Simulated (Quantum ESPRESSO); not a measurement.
**HgS: band-structure run (part 1 of 2)**

- system: HgS (P3₂21, 6 atoms in the cell)
- method: Kohn-Sham DFT of a periodic cell, PBEsol, GBRV 1.5 PBEsol, no spin polarisation (Quantum ESPRESSO 7.5)

The structure derives from an entry of the Crystallography Open Database.

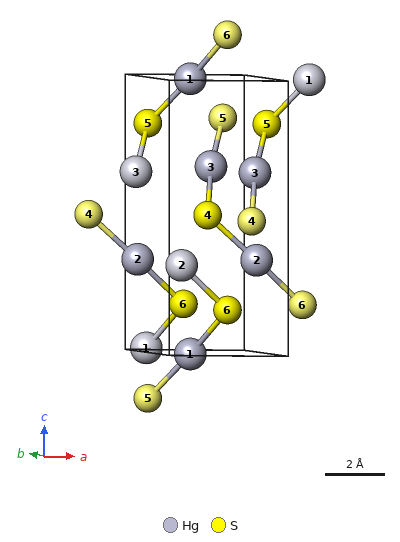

Figure 1. The structure as given in the input (ball-and-stick view of the cell of the calculation, seen at an oblique angle; neighbours outside the cell are drawn fainter; atoms are numbered from 1 in the order of the input). Near neighbours in the crystal (not all of them lie inside the picture): Hg has 2 S at 2.37 Å; S has 2 Hg at 2.37 Å.

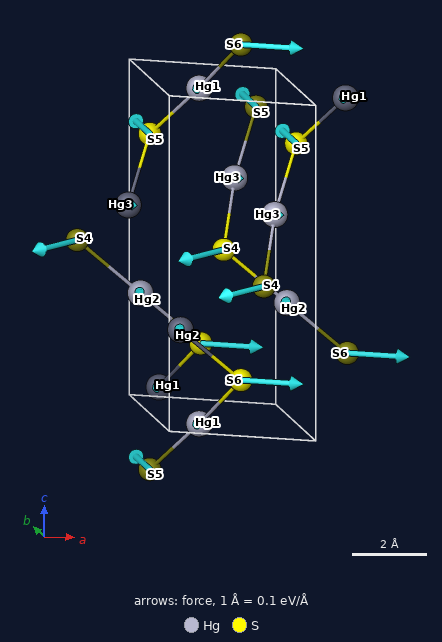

Figure 2. Forces on the atoms as teal arrows (ball-and-stick view of the cell of the calculation, seen slightly off an axis; neighbours outside the cell are drawn fainter; atoms are numbered from 1 in the order of the input). The largest act on all 3 S atoms (0.18 eV/Å). The geometry is not a stationary point of this energy.

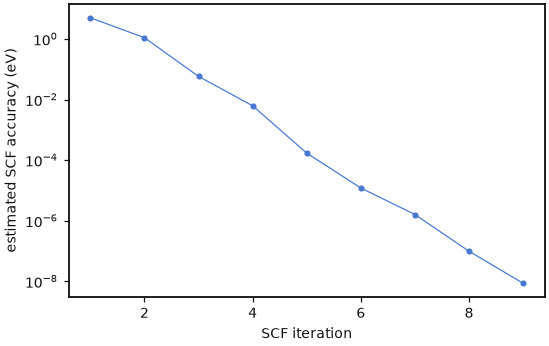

Figure 3. Convergence of the self-consistent field: estimated SCF accuracy against the iteration. The field takes 9 iterations in all.

The input that produced these results follows, with the program's output.

The input
```
&CONTROL
  calculation = 'scf'
  prefix = 'pwscf'
  outdir = './tmp'
  pseudo_dir = './pseudo'
  tprnfor = .true.
  tstress = .true.
  disk_io = 'low'
/
&SYSTEM
  ibrav = 0
  celldm(1) = 8
  nat = 6
  ntyp = 2
  ecutwfc = 45
  ecutrho = 360
  nbnd = 37
  occupations = 'smearing'
  smearing = 'fd'
  degauss = 0.00367493
/
&ELECTRONS
  conv_thr = 1.2d-09
  electron_maxstep = 120
  mixing_beta = 0.5
/
ATOMIC_SPECIES
Hg   200.5920 hg_pbesol_v1.uspp.F.UPF
S     32.0600 s_pbesol_v1.4.uspp.F.UPF
CELL_PARAMETERS alat
  0.9791143483217   0.0000000000000   0.0000000000000
 -0.4895571741609   0.8479378988597   0.0000000000000
  0.0000000000000   0.0000000000000   2.2431049099308
ATOMIC_POSITIONS crystal
Hg     0.2802000000    0.2802000000    0.0000000000
Hg     0.0000000000    0.7198000000    0.3333333333
Hg     0.7198000000    0.0000000000    0.6666666667
S      0.5111000000    0.5111000000    0.5000000000
S      0.0000000000    0.4889000000    0.8333333333
S      0.4889000000    0.0000000000    0.1666666667
K_POINTS automatic
8 8 3 0 0 0
```

File bands.in
```
&CONTROL
  calculation = 'bands'
  prefix = 'pwscf'
  outdir = './tmp'
  pseudo_dir = './pseudo'
  disk_io = 'low'
  verbosity = 'high'
/
&SYSTEM
  ibrav = 0
  celldm(1) = 8
  nat = 6
  ntyp = 2
  ecutwfc = 45
  ecutrho = 360
  nbnd = 37
  occupations = 'smearing'
  smearing = 'fd'
  degauss = 0.00367493
/
&ELECTRONS
  conv_thr = 1d-08
  electron_maxstep = 120
  mixing_beta = 0.5
  diago_full_acc = .true.
  startingwfc = 'random'
/
ATOMIC_SPECIES
Hg   200.5920 hg_pbesol_v1.uspp.F.UPF
S     32.0600 s_pbesol_v1.4.uspp.F.UPF
CELL_PARAMETERS alat
  0.9791143483217   0.0000000000000   0.0000000000000
 -0.4895571741609   0.8479378988597   0.0000000000000
  0.0000000000000   0.0000000000000   2.2431049099308
ATOMIC_POSITIONS crystal
Hg     0.2802000000    0.2802000000    0.0000000000
Hg     0.0000000000    0.7198000000    0.3333333333
Hg     0.7198000000    0.0000000000    0.6666666667
S      0.5111000000    0.5111000000    0.5000000000
S      0.0000000000    0.4889000000    0.8333333333
S      0.4889000000    0.0000000000    0.1666666667
K_POINTS crystal
60
 0.0000000000  0.0000000000  0.0000000000 1
 0.0625000000  0.0000000000  0.0000000000 1
 0.1250000000  0.0000000000  0.0000000000 1
 0.1875000000  0.0000000000  0.0000000000 1
 0.2500000000  0.0000000000  0.0000000000 1
 0.3125000000  0.0000000000  0.0000000000 1
 0.3750000000  0.0000000000  0.0000000000 1
 0.4375000000  0.0000000000  0.0000000000 1
 0.5000000000  0.0000000000  0.0000000000 1
 0.4583333333  0.0833333333  0.0000000000 1
 0.4166666667  0.1666666667  0.0000000000 1
 0.3750000000  0.2500000000  0.0000000000 1
 0.3333333333  0.3333333333  0.0000000000 1
 0.3000000000  0.3000000000  0.0000000000 1
 0.2666666667  0.2666666667  0.0000000000 1
 0.2333333333  0.2333333333  0.0000000000 1
 0.2000000000  0.2000000000  0.0000000000 1
 0.1666666667  0.1666666667  0.0000000000 1
 0.1333333333  0.1333333333  0.0000000000 1
 0.1000000000  0.1000000000  0.0000000000 1
 0.0666666667  0.0666666667  0.0000000000 1
 0.0333333333  0.0333333333  0.0000000000 1
 0.0000000000  0.0000000000  0.0000000000 1
 0.0000000000  0.0000000000  0.1666666667 1
 0.0000000000  0.0000000000  0.3333333333 1
 0.0000000000  0.0000000000  0.5000000000 1
 0.0555555556  0.0000000000  0.5000000000 1
 0.1111111111  0.0000000000  0.5000000000 1
 0.1666666667  0.0000000000  0.5000000000 1
 0.2222222222  0.0000000000  0.5000000000 1
 0.2777777778  0.0000000000  0.5000000000 1
 0.3333333333  0.0000000000  0.5000000000 1
 0.3888888889  0.0000000000  0.5000000000 1
 0.4444444444  0.0000000000  0.5000000000 1
 0.5000000000  0.0000000000  0.5000000000 1
 0.4666666667  0.0666666667  0.5000000000 1
 0.4333333333  0.1333333333  0.5000000000 1
 0.4000000000  0.2000000000  0.5000000000 1
 0.3666666667  0.2666666667  0.5000000000 1
 0.3333333333  0.3333333333  0.5000000000 1
 0.3055555556  0.3055555556  0.5000000000 1
 0.2777777778  0.2777777778  0.5000000000 1
 0.2500000000  0.2500000000  0.5000000000 1
 0.2222222222  0.2222222222  0.5000000000 1
 0.1944444444  0.1944444444  0.5000000000 1
 0.1666666667  0.1666666667  0.5000000000 1
 0.1388888889  0.1388888889  0.5000000000 1
 0.1111111111  0.1111111111  0.5000000000 1
 0.0833333333  0.0833333333  0.5000000000 1
 0.0555555556  0.0555555556  0.5000000000 1
 0.0277777778  0.0277777778  0.5000000000 1
 0.0000000000  0.0000000000  0.5000000000 1
 0.5000000000  0.0000000000  0.5000000000 1
 0.5000000000  0.0000000000  0.3333333333 1
 0.5000000000  0.0000000000  0.1666666667 1
 0.5000000000  0.0000000000  0.0000000000 1
 0.3333333333  0.3333333333  0.0000000000 1
 0.3333333333  0.3333333333  0.1666666667 1
 0.3333333333  0.3333333333  0.3333333333 1
 0.3333333333  0.3333333333  0.5000000000 1
```

Run as:
```bash
OMP_NUM_THREADS=1 mpirun -n 2 pw.x -nk 2 -in pw.in > pw.out
OMP_NUM_THREADS=1 mpirun -n 2 pw.x -nk 2 -in bands.in > bands.out
```

Log
```
This program is part of the open-source Quantum ESPRESSO suite
     for quantum simulation of materials; please cite
         "P. Giannozzi et al., J. Phys.:Condens. Matter 21 395502 (2009);
         "P. Giannozzi et al., J. Phys.:Condens. Matter 29 465901 (2017);
         "P. Giannozzi et al., J. Chem. Phys. 152 154105 (2020);
          URL
     in publications or presentations arising from this work. More details at

     Message from routine setup:
     using ibrav=0 with symmetry is DISCOURAGED, use correct ibrav instead

     K-points division:     npool     =       2
     Subspace diagonalization in iterative solution of the eigenvalue problem:
     a serial algorithm will be used

     G-vector sticks info
     --------------------
     sticks:   dense  smooth     PW     G-vecs:    dense   smooth      PW
     Sum        1519     757    211               109963    38873    6059

     Using Slab Decomposition

     bravais-lattice index     =            0
     lattice parameter (alat)  =       8.0000  a.u.
     unit-cell volume          =     953.4919 (a.u.)^3
     number of atoms/cell      =            6
     number of atomic types    =            2
     number of electrons       =        54.00
     number of Kohn-Sham states=           37
     kinetic-energy cutoff     =      45.0000  Ry
     charge density cutoff     =     360.0000  Ry
     scf convergence threshold =      1.2E-09
     mixing beta               =       0.5000
     number of iterations used =            8  plain     mixing
     Exchange-correlation= SLA  PW   PSX  PSC
                           (   1   4  10   8   0   0   0)

     celldm(1)=   8.000000  celldm(2)=   0.000000  celldm(3)=   0.000000
     celldm(4)=   0.000000  celldm(5)=   0.000000  celldm(6)=   0.000000

     crystal axes: (cart. coord. in units of alat)
               a(1) = (   0.979114   0.000000   0.000000 )
               a(2) = (  -0.489557   0.847938   0.000000 )
               a(3) = (   0.000000   0.000000   2.243105 )

     reciprocal axes: (cart. coord. in units 2 pi/alat)
               b(1) = (  1.021331  0.589666 -0.000000 )
               b(2) = (  0.000000  1.179332  0.000000 )
               b(3) = (  0.000000 -0.000000  0.445811 )

     PseudoPot. # 1 for Hg read from file:
     hg_pbesol_v1.uspp.F.UPF
     Pseudo is Ultrasoft + core correction, Zval = 12.0
     Generated by new atomic code, or converted to UPF format
     Using radial grid of  985 points,  6 beta functions with:
                l(1) =   0
                l(2) =   0
                l(3) =   1
                l(4) =   1
                l(5) =   2
                l(6) =   2
     Q(r) pseudized with  8 coefficients,  rinner =    2.000   2.000   2.000
                                                       2.000   2.000

     PseudoPot. # 2 for S  read from file:
     s_pbesol_v1.4.uspp.F.UPF
     Pseudo is Ultrasoft + core correction, Zval =  6.0
     Generated by new atomic code, or converted to UPF format
     Using radial grid of  907 points,  6 beta functions with:
                l(1) =   0
                l(2) =   0
                l(3) =   1
                l(4) =   1
                l(5) =   2
                l(6) =   2
     Q(r) pseudized with  8 coefficients,  rinner =    1.300   1.300   1.300
                                                       1.300   1.300

     atomic species   valence    mass     pseudopotential
     Hg               12.00   200.59200     Hg( 1.00)
     S                 6.00    32.06000     S ( 1.00)

      6 Sym. Ops. (no inversion) found ( 4 have fractional translation)

   Cartesian axes

     site n.     atom                  positions (alat units)
         1        Hg     tau(   1) = (   0.1371739   0.2375922   0.0000000  )
         2        Hg     tau(   2) = (  -0.3523833   0.6103457   0.7477016  )
         3        Hg     tau(   3) = (   0.7047665   0.0000000   1.4954033  )
         4        S      tau(   4) = (   0.2502127   0.4333811   1.1215525  )
         5        S      tau(   5) = (  -0.2393445   0.4145568   1.8692541  )
         6        S      tau(   6) = (   0.4786890   0.0000000   0.3738508  )

     number of k points=    25  Fermi-Dirac smearing, width (Ry)=  0.0037
                       cart. coord. in units 2pi/alat
        k(    1) = (   0.0000000   0.0000000   0.0000000), wk =   0.0104167
        k(    2) = (   0.0000000   0.0000000   0.1486035), wk =   0.0208333
        k(    3) = (   0.0000000   0.1474165   0.0000000), wk =   0.0625000
        k(    4) = (   0.0000000   0.1474165   0.1486035), wk =   0.0625000
        k(    5) = (   0.0000000   0.2948329   0.0000000), wk =   0.0625000
        k(    6) = (   0.0000000   0.2948329   0.1486035), wk =   0.0625000
        k(    7) = (   0.0000000   0.4422494   0.0000000), wk =   0.0625000
        k(    8) = (   0.0000000   0.4422494   0.1486035), wk =   0.0625000
        k(    9) = (   0.0000000  -0.5896658   0.0000000), wk =   0.0312500
        k(   10) = (   0.0000000  -0.5896658   0.1486035), wk =   0.0625000
        k(   11) = (   0.1276664   0.2211247   0.0000000), wk =   0.0625000
        k(   12) = (   0.1276664   0.2211247   0.1486035), wk =   0.1250000
        k(   13) = (   0.1276664   0.3685411   0.0000000), wk =   0.1250000
        k(   14) = (   0.1276664   0.3685411   0.1486035), wk =   0.1250000
        k(   15) = (   0.1276664   0.5159576   0.0000000), wk =   0.1250000
        k(   16) = (   0.1276664   0.5159576   0.1486035), wk =   0.1250000
        k(   17) = (   0.2553328   0.4422494   0.0000000), wk =   0.0625000
        k(   18) = (   0.2553328   0.4422494   0.1486035), wk =   0.1250000
        k(   19) = (   0.2553328   0.5896658   0.0000000), wk =   0.0625000
        k(   20) = (   0.2553328   0.5896658   0.1486035), wk =   0.1250000
        k(   21) = (   0.0000000   0.1474165  -0.1486035), wk =   0.0625000
        k(   22) = (   0.0000000   0.2948329  -0.1486035), wk =   0.0625000
        k(   23) = (   0.0000000   0.4422494  -0.1486035), wk =   0.0625000
        k(   24) = (  -0.1276664   0.3685411  -0.1486035), wk =   0.1250000
        k(   25) = (  -0.1276664   0.5159576  -0.1486035), wk =   0.1250000

     Dense  grid:   109963 G-vectors     FFT dimensions: (  48,  48, 120)

     Smooth grid:    38873 G-vectors     FFT dimensions: (  36,  36,  81)

     Initial potential from superposition of free atoms

     starting charge      53.9997, renormalised to      54.0000
     Starting wfcs are   39 randomized atomic wfcs

     Self-consistent Calculation

     iteration #  1     ecut=    45.00 Ry     beta= 0.50
     Davidson diagonalization with overlap
     ethr =  1.00E-02,  avg # of iterations =  5.4

     Threshold (ethr) on eigenvalues was too large:
     Diagonalizing with lowered threshold

     Davidson diagonalization with overlap
     ethr =  6.91E-04,  avg # of iterations =  1.6

     total energy              =    -394.55896047 Ry
     estimated scf accuracy    <       0.36946671 Ry

     iteration #  2     ecut=    45.00 Ry     beta= 0.50
     Davidson diagonalization with overlap
     ethr =  6.84E-04,  avg # of iterations =  2.0

     total energy              =    -394.66137455 Ry
     estimated scf accuracy    <       0.07863351 Ry

     iteration #  3     ecut=    45.00 Ry     beta= 0.50
     Davidson diagonalization with overlap
     ethr =  1.46E-04,  avg # of iterations =  5.0

     total energy              =    -394.67495435 Ry
     estimated scf accuracy    <       0.00423104 Ry

     iteration #  4     ecut=    45.00 Ry     beta= 0.50
     Davidson diagonalization with overlap
     c_bands:  1 eigenvalues not converged
     ethr =  7.84E-06,  avg # of iterations =  8.7

     total energy              =    -394.67545950 Ry
     estimated scf accuracy    <       0.00045518 Ry

     iteration #  5     ecut=    45.00 Ry     beta= 0.50
     Davidson diagonalization with overlap
     ethr =  8.43E-07,  avg # of iterations =  4.3

     total energy              =    -394.67554883 Ry
     estimated scf accuracy    <       0.00001252 Ry

     iteration #  6     ecut=    45.00 Ry     beta= 0.50
     Davidson diagonalization with overlap
     ethr =  2.32E-08,  avg # of iterations =  5.0

     total energy              =    -394.67556231 Ry
     estimated scf accuracy    <       0.00000090 Ry

     iteration #  7     ecut=    45.00 Ry     beta= 0.50
     Davidson diagonalization with overlap
     ethr =  1.67E-09,  avg # of iterations =  2.8

     total energy              =    -394.67556248 Ry
     estimated scf accuracy    <       0.00000012 Ry
```

Timing: the PBEsol band structure behind this (6 atoms in its input) took 3.2 min of wall time on 2 MPI ranks of Intel Xeon Platinum 8488C (Sapphire Rapids). The host was shared with other jobs.
